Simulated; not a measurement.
# Run report: NaCl, molecular dynamics

System: NaCl (Pm-3m, 2 atoms in the cell).
Method: DFT PBE+D4, scalar-relativistic, plane waves, PAW, no spin polarisation.

The structure derives from a Materials Project entry. It belongs to a series of runs on one base structure; here: as before, with the keys of group bands set back to the reference's. Figures and captions count atoms from 1; the log counts them from 0 in places.

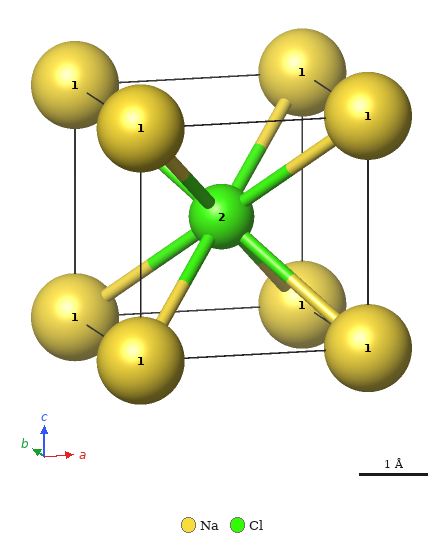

Fig. 1: The structure as given in the input (ball-and-stick view of the cell of the calculation, seen slightly off an axis; atoms are numbered from 1 in the order of the input).

## The input
```yaml
crystal:
  lattice:
    - [3.50219, 0.0, 0.0]
    - [0.0, 3.50219, 0.0]
    - [0.0, 0.0, 3.50219]
  atoms:
    - { symbol: Na, position: [0.0, 0.0, 0.0] }
    - { symbol: Cl, position: [0.5, 0.5, 0.5] }
basis:
  ecutwfc: 290
kpoints:
  mp_grid: { grid: [6, 6, 6] }
hamiltonian:
  xc: pbe
  dispersion: d4
scf:
  occupations: { method: gaussian, width: 0.1 }
  convergence: { dr2_threshold: "1e-4 eV" }
  max_iter: 93
output:
  forces: true
  stress: true
  eigenvalues: true
md:
  timestep: 3.0
  n_steps: 3
  ensemble: nve
  temperature: 300
  initial_velocities: maxwell_boltzmann
  seed: 1
```

Hardware: 1 thread of an x86-64 CPU, shared host.

Command:
```bash
dft run input.yaml --threads 1 --pin off --max-ram 1331MiB --backend cpu --events-out ev --progress --plain --runs-dir out
```

## The program's output
```
Warning: md: disabling space-group detection — thermal motion breaks the input geometry's symmetry, so no spatial operation reduces the k-mesh or symmetrises the density; time reversal is kept, so that k and −k are solved as one point where they differ and the mesh holds both, and exact exchange and, on two spinor components, a DFT+U term hold to it where the run has them: on two components no moment then forms, and a state that bears one, which a typed moment (crystal.atoms[].spin; refused beside efield: under a hybrid functional) reaches, can lie lower, under hf by electronvolts; crystal.symmetry.detect: false (a key that needs symmetry detection or time reversal refuses this as the deck is read) with time_reversal: false beside it drops time reversal too
Warning: basis.ecutwfc = 290 eV is below the records' recommended 420 eV, and the density's cutoff is lower with it unless basis.ecutrho_ratio is high enough to keep the records' density cutoff: compare with a run at a higher cutoff
Warning: scf.convergence.dr2_threshold = 1e-4 eV is looser than this run's default, which is 1e-7 eV or tighter. The error in the forces grows as the threshold's square root, so leave the key out unless less accurate forces are enough
Warning: output.stress: scf.convergence.dr2_threshold = 1e-4 eV is looser than the 2e-10 eV advised for a printed stress (1e-10 eV for each atom of the cell: 2). What an SCF threshold leaves in a stress goes as its square root, and in the free energy as the threshold itself, and one threshold admits the most on a small cell: of the crystals measured, under no hybrid functional and no lock of the moments, on runs that ended without the residual-converged pass, on stresses that held no estimate of that error, the worst erred by over 100 MPa in a component at 1e-7 eV an atom and by under 5 at 1e-10. Set scf.convergence.dr2_threshold to 2e-10 eV or tighter. The threshold is an SCF's pass mark: one that does not reach it within its budget of iterations ends unconverged, or closes short of it on a stop that the run arms, and scf.convergence.dr2_threshold's page says what that costs each kind of run
Engine: dft, x86_64-unknown-linux-gnu
Pseudopotentials: kind: paw
Pseudopotential: Na, paw, valence charge 9, recommended cutoff 420 eV (normal), Na.paw
Pseudopotential: Cl, paw, valence charge 7, recommended cutoff 420 eV (normal), Cl.paw
Functional definition: PBE
  parameter kappa = 0.804
  parameter beta = 0.06672455060314922
  exchange = pbe_x(kappa = kappa, mu = beta*pi^2/3)
  correlation = pbe_c(beta = beta)
Crystal: 2 atoms, lattice volume = 42.956 Å³
Basis set: ecut = 290 eV, 461 PW (Γ), exchange–correlation on 40×40×40 points (8 copies of the dense FFT grid, shifted against one another)
Bands: 12, of which v1, the nominal top of the filled ones, is band 8 counted from 1 (7 counted from 0)
Symmetry: 1 space group operations
k-points: 112 of 216 (time reversal used)
Non-local potential: Na, projectors of the file, l = 0: 3, l = 1: 2, l = 2: 1
Non-local potential: Cl, projectors of the file, l = 0: 2, l = 1: 2, l = 2: 2
PAW form: soft (Blöchl's): semilocal exchange-correlation on the pseudo side does not see the compensation charge
PAW one-centre angular grid: Na, 110 points (default); XC on 64 Gauss nodes
PAW one-centre angular grid: Cl, 110 points (default); XC on 64 Gauss nodes
Initial density: superposition of atomic densities (neutral atoms: chi_scale 0, normalization atom), corrected by the library's trained network
Initial wavefunctions: pseudopotential atomic-orbital guess
Functional: x = pbe(κ = 0.804, μ = 0.2195149727645171), c = pbe(β = 0.06672455060314922)
SCF iter   1: F=—  HF=-2569.359552 eV  |F-HF|=—  |Δ(HF+E_count)|=         —  Δρ=3.41e-3  dr2=1.13e-3  ethr=1.77e-3  ⟨swp⟩=5.3  Hψ=7777  notcnv=0
preconditioner: auto → none  [insulator: Δε(μ)=3.962 eV  Ē_g=13.408 eV  σ=0.100 eV  W_gap=1.00  n_scr=6 (ndim 8)  ℏωp=16.0 eV  f_vac=0.015  D(μ)=0.00/eV (n_scr^D=0)  ε∞_Penn≈2.4]
SCF iter   2: F=—  HF=-2569.359367 eV  |F-HF|=—  |Δ(HF+E_count)|=   1.85e-4  Δρ=1.55e-3  dr2=8.85e-4  ethr=7.04e-6  ⟨swp⟩=2.0  Hψ=3107  notcnv=0
SCF iter   3: F=—  HF=-2569.359162 eV  |F-HF|=—  |Δ(HF+E_count)|=   2.05e-4  Δρ=6.49e-4  dr2=3.56e-5  ethr=5.53e-6  ⟨swp⟩=2.0  Hψ=1716  notcnv=0
iter 4 did not close the SCF: its close was put off for the readings that it lacked (scf_convergence_deferred on its scf_iter line)
SCF iter   4: F=-2569.359203 eV  HF=-2569.359201 eV  |F-HF|=1.53e-6  |Δ(HF+E_count)|=   3.86e-5  Δρ=2.45e-4  dr2=8.29e-6  ethr=2.22e-7  ⟨swp⟩=2.0  Hψ=1905  notcnv=0
iter 5 did not close the SCF: its close was put off for the readings that it lacked (scf_convergence_deferred on its scf_iter line)
SCF iter   5: F=-2569.359205 eV  HF=-2569.359205 eV  |F-HF|=1.25e-7  |Δ(HF+E_count)|=   3.83e-6  Δρ=2.85e-5  dr2=2.82e-7  ethr=5.18e-8  ⟨swp⟩=2.6  Hψ=2044  notcnv=0
SCF iter   6: F=-2569.359205 eV  HF=-2569.359205 eV  |F-HF|=2.37e-10  |Δ(HF+E_count)|=   1.56e-8  Δρ=1.64e-6  dr2=3.25e-10  ethr=1.77e-9  ⟨swp⟩=1.0  Hψ=3580  notcnv=0
SCF 1 converged in 6 iterations: F = -2569.359205 eV  dr2 = 3.25e-10
  greatest PAW one-centre occupation: 1.003 electrons in one spin orbital (limit 2), on the Na atom at site 0 (counted from 0), in its partial waves of l = 1
md step     0: t =     0.00 fs  T =   300.0 K  F+E_penalty+E_count = -2569.35920486 eV  E_kin = 0.038778 eV  conserved = -2569.32042686 eV  P_inst = -0.4921 GPa  (6 SCF iters)
Initial density: handed on by an earlier stage of this run
Initial wavefunctions: those handed on with the density
iter 1 solved again at ethr=3.95e-6 eV; its pass at ethr=3.10e-3 eV (dr2=6.32e-4 eV) is discarded
SCF iter   1: F=—  HF=-2569.359501 eV  |F-HF|=—  |Δ(HF+E_count)|=         —  Δρ=1.48e-3  dr2=6.52e-4  ethr=3.95e-6  ⟨swp⟩=1.4  Hψ=8582  notcnv=0
preconditioner: auto → none  [insulator: Δε(μ)=3.975 eV  Ē_g=13.417 eV  σ=0.100 eV  W_gap=1.00  n_scr=6 (ndim 8)  ℏωp=16.0 eV  f_vac=0.021  D(μ)=0.00/eV (n_scr^D=0)  ε∞_Penn≈2.4]
SCF iter   2: F=—  HF=-2569.359175 eV  |F-HF|=—  |Δ(HF+E_count)|=   3.26e-4  Δρ=6.45e-4  dr2=1.07e-4  ethr=3.95e-6  ⟨swp⟩=1.8  Hψ=1776  notcnv=0
SCF iter   3: F=-2569.359129 eV  HF=-2569.359129 eV  |F-HF|=5.03e-7  |Δ(HF+E_count)|=   4.58e-5  Δρ=6.59e-5  dr2=1.13e-6  ethr=6.25e-7  ⟨swp⟩=3.2  Hψ=6584  notcnv=0
SCF 2 converged in 3 iterations: F = -2569.359129 eV  dr2 = 1.13e-6
md step     1: t =     3.00 fs  T =   299.4 K  F+E_penalty+E_count = -2569.35912892 eV  E_kin = 0.038703 eV  conserved = -2569.32042563 eV  P_inst = -0.4891 GPa  (3 SCF iters, 7 dispersion substeps)
iter 1 solved again at ethr=4.06e-6 eV; its pass at ethr=3.10e-3 eV (dr2=6.50e-4 eV) is discarded
SCF iter   1: F=—  HF=-2569.359270 eV  |F-HF|=—  |Δ(HF+E_count)|=         —  Δρ=1.50e-3  dr2=6.71e-4  ethr=4.06e-6  ⟨swp⟩=1.4  Hψ=8582  notcnv=0
preconditioner: auto → none  [insulator: Δε(μ)=3.976 eV  Ē_g=13.418 eV  σ=0.100 eV  W_gap=1.00  n_scr=6 (ndim 8)  ℏωp=16.0 eV  f_vac=0.021  D(μ)=0.00/eV (n_scr^D=0)  ε∞_Penn≈2.4]
SCF iter   2: F=—  HF=-2569.358947 eV  |F-HF|=—  |Δ(HF+E_count)|=   3.24e-4  Δρ=6.56e-4  dr2=1.08e-4  ethr=4.06e-6  ⟨swp⟩=2.0  Hψ=1941  notcnv=0
SCF iter   3: F=-2569.358901 eV  HF=-2569.358902 eV  |F-HF|=6.92e-7  |Δ(HF+E_count)|=   4.46e-5  Δρ=7.54e-5  dr2=1.53e-6  ethr=6.25e-7  ⟨swp⟩=3.2  Hψ=6546  notcnv=0
SCF 3 converged in 3 iterations: F = -2569.358901 eV  dr2 = 1.53e-6
md step     2: t =     6.00 fs  T =   297.7 K  F+E_penalty+E_count = -2569.35890145 eV  E_kin = 0.038478 eV  conserved = -2569.32042302 eV  P_inst = -0.4796 GPa  (3 SCF iters, 7 dispersion substeps)
iter 1 solved again at ethr=4.08e-6 eV; its pass at ethr=3.10e-3 eV (dr2=6.53e-4 eV) is discarded
SCF iter   1: F=—  HF=-2569.358884 eV  |F-HF|=—  |Δ(HF+E_count)|=         —  Δρ=1.51e-3  dr2=6.74e-4  ethr=4.08e-6  ⟨swp⟩=1.4  Hψ=8572  notcnv=0
preconditioner: auto → none  [insulator: Δε(μ)=3.978 eV  Ē_g=13.419 eV  σ=0.100 eV  W_gap=1.00  n_scr=6 (ndim 8)  ℏωp=16.0 eV  f_vac=0.020  D(μ)=0.00/eV (n_scr^D=0)  ε∞_Penn≈2.4]
SCF iter   2: F=—  HF=-2569.358566 eV  |F-HF|=—  |Δ(HF+E_count)|=   3.18e-4  Δρ=6.57e-4  dr2=1.08e-4  ethr=4.08e-6  ⟨swp⟩=2.0  Hψ=1948  notcnv=0
SCF iter   3: F=-2569.358520 eV  HF=-2569.358521 eV  |F-HF|=7.09e-7  |Δ(HF+E_count)|=   4.44e-5  Δρ=7.64e-5  dr2=1.58e-6  ethr=6.25e-7  ⟨swp⟩=3.1  Hψ=6559  notcnv=0
SCF 4 converged in 3 iterations: F = -2569.358520 eV  dr2 = 1.58e-6
md step     3: t =     9.00 fs  T =   294.8 K  F+E_penalty+E_count = -2569.35852048 eV  E_kin = 0.038101 eV  conserved = -2569.32041974 eV  P_inst = -0.4638 GPa  (3 SCF iters, 7 dispersion substeps)
```

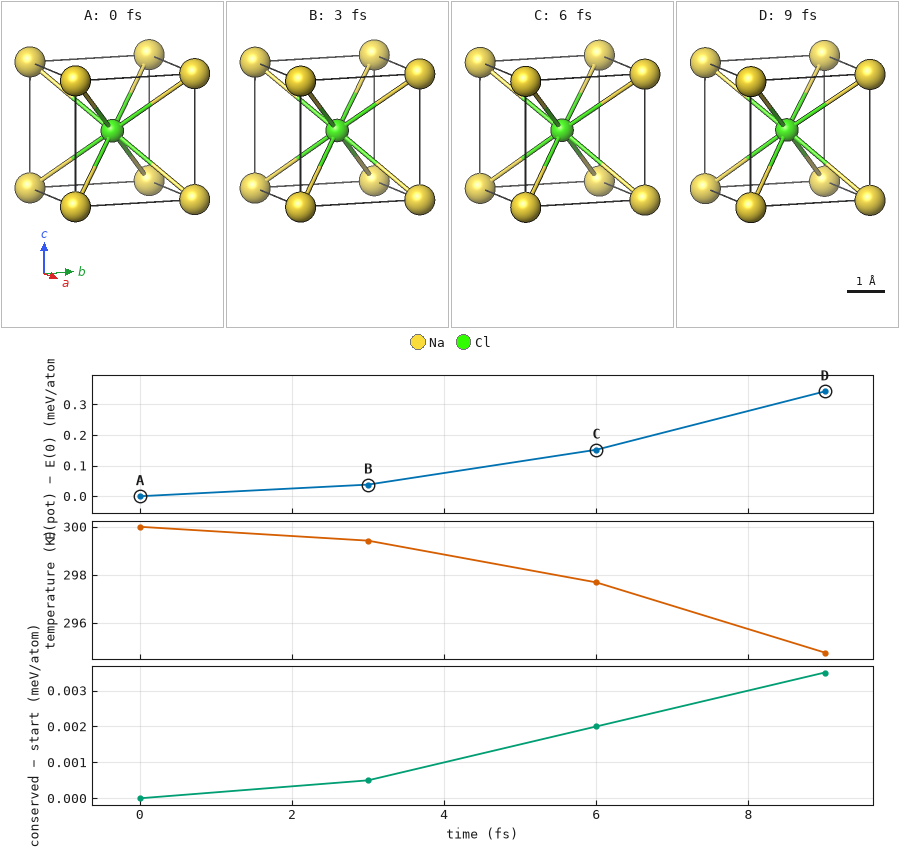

Fig. 2: Frames of the molecular dynamics (ball-and-stick, simulation cell, seen slightly off an axis) above the curves, on which the letters mark them. The trajectory kept here has 4 frames over 9 fs. The temperature starts at 300 K, ranges from 295 to 300 K and averages 296 K over the second half. The potential energy ends 0.3 meV/atom above its first value. The conserved quantity stays within 0.0035 meV/atom. With the common drift removed, the root-mean-square displacement is 0.03 Å.

```
SCF converged after 3 iterations
Free energy (F): -2569.358520 eV
Harris-Foulkes:  -2569.358521 eV  (|F-HF|=7.09e-7)
Internal energy: -2569.358520 eV  (E = F + TS)
E sigma→0 (E₀):  -2569.358520 eV
Fermi energy:    4.331203 eV
--- Per-component energies (eV) ---
  E_band       = -229.914415
  E_kinetic    = 283.748208
  E_local      = -1474.444696  (includes V_loc(G=0)·N_el)
  E_nonlocal   = 142.749170
  E_hartree    = 514.437376
  E_xc         = -147.201190
  E_vxc        = -173.558165  (∫ρ·V_xc dr)
  E_paw        = -922.628273  (= ΣΔE_a)
  E_vpaw       = -37.280082  (= ΣTr[D̂ρ^β])
  E_aug_tail   = 0.000269  (compensation charges beyond the density's cutoff)
  E_ewald      = -965.816712
  E_disp       = -0.202673  (pairwise vdW)
  E_smearing   = -0.000000  (= −TS)
  E_closure    = 0.000000  (closes the sum)
  Σ components = -2569.358520   (vs F -2569.358520, Δ=0.00e0)
--- Forces (eV/Å), atoms counted from 1 ---
  atom   1  Na    -0.01708322    -0.00080674     0.01120544
  atom   2  Cl     0.01802056     0.00084784    -0.01179090
  max |Σ_I F_I| component: 9.37e-4 eV/Å
--- Stress (GPa, compression-positive) ---
       -0.650991       0.001959      -0.027398
        0.001959      -0.655344      -0.001272
       -0.027398      -0.001272      -0.653592
  P = ⅓ Tr σ = -0.6533 GPa (-6.533 kbar)
--- Band table (eV; the first three rows and the last of 112) ---
  k-point 0: bands = ["-47.8993", "-19.7921", "-19.7919", "-19.7917", "-11.0326", "1.8510", "1.8513", "1.8519", "6.3184", "10.8721", "10.8759", "17.9058"]
  k-point 1: bands = ["-47.8991", "-19.8035", "-19.7935", "-19.7932", "-10.9489", "1.0602", "1.9066", "1.9077", "7.0448", "11.1714", "11.4022", "16.0608"]
  k-point 2: bands = ["-47.8983", "-19.8223", "-19.7917", "-19.7914", "-10.7719", "-0.1110", "2.0240", "2.0255", "8.3270", "11.5869", "11.9992", "14.6045"]
  k-point 111: bands = ["-47.8950", "-19.8201", "-19.8199", "-19.8198", "-10.1402", "0.4975", "0.4981", "0.4991", "9.4331", "9.4345", "9.4373", "14.0004"]
--- MD trajectory: 3 steps, t = 0.0 → 9.0 fs ---
  final state: T = 294.8 K   F+E_penalty+E_count = -2569.35852048 eV   E_kin = 0.038101 eV
  conserved energy: peak-to-peak 7.125e-6 eV (3.562e-6 eV/atom) over 9.0 fs
```

## File md.tsv
```
# step	time_fs	lagrangian_ev	e_kin_ev	conserved_ev	temperature_k	n_scf	instantaneous_pressure_gpa	pulay_correction_pressure_gpa	volume_ang3	basis_selection	selection_volumetric_strain	selection_max_deviatoric_strain	pulay_correction_read	pulay_correction_kernel_widenings	a_ang	b_ang	c_ang	alpha_deg	beta_deg	gamma_deg	quantum_kinetic_energy_ev	gyration_radius_ang	target_temperature_k	e_deformation_potential
0	0.000000	-2.5693592049e3	3.8777999680e-2	-2.5693204269e3	300.0000	6	-4.9211895273e-1	2.9078961672e0	nan	nan	nan	nan	nan	nan	nan	nan	nan	nan	nan	nan	nan	nan	nan	0.0000000000e0
1	3.000000	-2.5693591289e3	3.8703292506e-2	-2.5693204256e3	299.4220	3	-4.8906547497e-1	2.9078135984e0	nan	nan	nan	nan	nan	nan	nan	nan	nan	nan	nan	nan	nan	nan	nan	0.0000000000e0
2	6.000000	-2.5693589015e3	3.8478433862e-2	-2.5693204230e3	297.6825	3	-4.7960294142e-1	2.9074395855e0	nan	nan	nan	nan	nan	nan	nan	nan	nan	nan	nan	nan	nan	nan	nan	0.0000000000e0
3	9.000000	-2.5693585205e3	3.8100745501e-2	-2.5693204197e3	294.7605	3	-4.6382917155e-1	2.9068172456e0	nan	nan	nan	nan	nan	nan	nan	nan	nan	nan	nan	nan	nan	nan	nan	0.0000000000e0
```

## Trajectory as extended XYZ (Å, eV, eV/Å), 4 frames, from step=0 to step=3
```
2
Lattice="3.5022 0.0000 0.0000 0.0000 3.5022 0.0000 0.0000 0.0000 3.5022" Properties=species:S:1:pos:R:3:forces:R:3 step=0 time_fs=0.0 energy=-2569.35921 temperature=300.0 pressure_GPa=-0.49
Na    0.0000    0.0000    0.0000    0.0000   0.0000   0.0000
Cl    1.7511    1.7511    1.7511    0.0000   0.0000   0.0000
2
Lattice="3.5022 0.0000 0.0000 0.0000 3.5022 0.0000 0.0000 0.0000 3.5022" Properties=species:S:1:pos:R:3:forces:R:3 step=1 time_fs=3.0 energy=-2569.35913 temperature=299.4 pressure_GPa=-0.49
Na    0.0112    0.0005   -0.0072   -0.0054  -0.0003   0.0035
Cl    1.7438    1.7508    1.7558    0.0062   0.0003  -0.0040
2
Lattice="3.5022 0.0000 0.0000 0.0000 3.5022 0.0000 0.0000 0.0000 3.5022" Properties=species:S:1:pos:R:3:forces:R:3 step=2 time_fs=6.0 energy=-2569.35890 temperature=297.7 pressure_GPa=-0.48
Na    0.0224    0.0010   -0.0144   -0.0111  -0.0005   0.0072
Cl    1.7366    1.7504    1.7604    0.0121   0.0006  -0.0078
2
Lattice="3.5022 0.0000 0.0000 0.0000 3.5022 0.0000 0.0000 0.0000 3.5022" Properties=species:S:1:pos:R:3:forces:R:3 step=3 time_fs=9.0 energy=-2569.35852 temperature=294.8 pressure_GPa=-0.46
Na    0.0335    0.0015   -0.0216   -0.0171  -0.0008   0.0112
Cl    1.7294    1.7501    1.7651    0.0180   0.0008  -0.0118
```

## Results in brief

- outcome: finished
- mean temperature over the second half: 296 K
- trajectory: 3 steps, 9 fs
- ensemble: nve
- temperature in the input: 300 K
- time step: 3.0 fs
- space group of the start (tolerance 0.01 Å): Pm-3m (221)
- electrons treated: 16
- potential energy (free energy of the electrons) (last step): −2569.3585 eV
- Fermi energy (last step): 4.331 eV
- gap on the k-point mesh (last step): 3.98 eV
- pressure (without the kinetic term) (last step): −0.65 GPa
- largest force (length of the vector) (last step): 0.022 eV/Å
- wall time: 22 s
- peak memory: 0.33 GiB

## Notes

Warnings of the run: the cutoff is below the recommended one; the SCF threshold is loose for the printed forces; the SCF threshold is looser than advised for the printed stress. So short a trajectory is not equilibrated.
